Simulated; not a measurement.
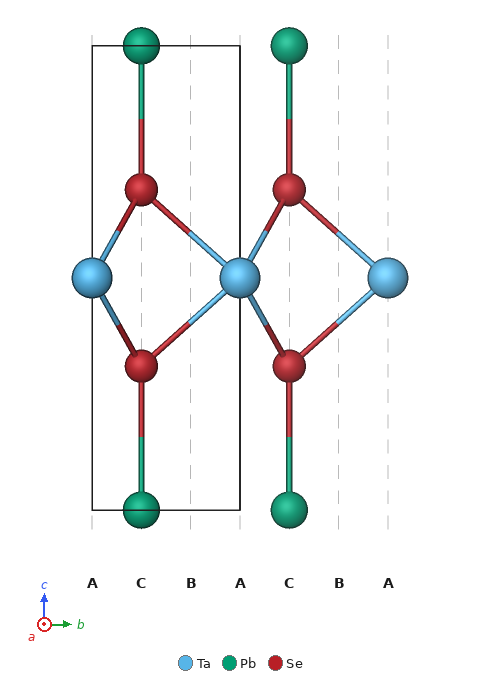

Projection along an edge of the hexagonal mesh, stacking direction c upwards. The dashed lines mark the three columns A (0, 0), B (1/3, 2/3) and C (2/3, 1/3). The sequence starts with the first layer at or above the cell's origin.

TaPbSe2 (space group P-6m2, No. 187): a calculation's input that goes back to an entry of the Crystallography Open Database (an earlier step may have relaxed or displaced it).

Give the sequence of layers in one repeat, with element and column.

Answer. Pb(C) – Se(C) – Ta(A) – Se(C) (four layers in 9.35 Å).

How are the Se layers alone stacked?

Answer. Se layers alone: CC, a sequence in which some neighbouring layers lie directly above each other.

Which positions between or in the Se layers do the other atoms fill?

Answer. Ta: one trigonal-prismatic site; Pb: one linear site (per hexagonal cell).

The PBE single point behind this (4 atoms in its input) was stopped at its time limit after 35 s of wall time on one thread (processor not recorded). The program was a development build.
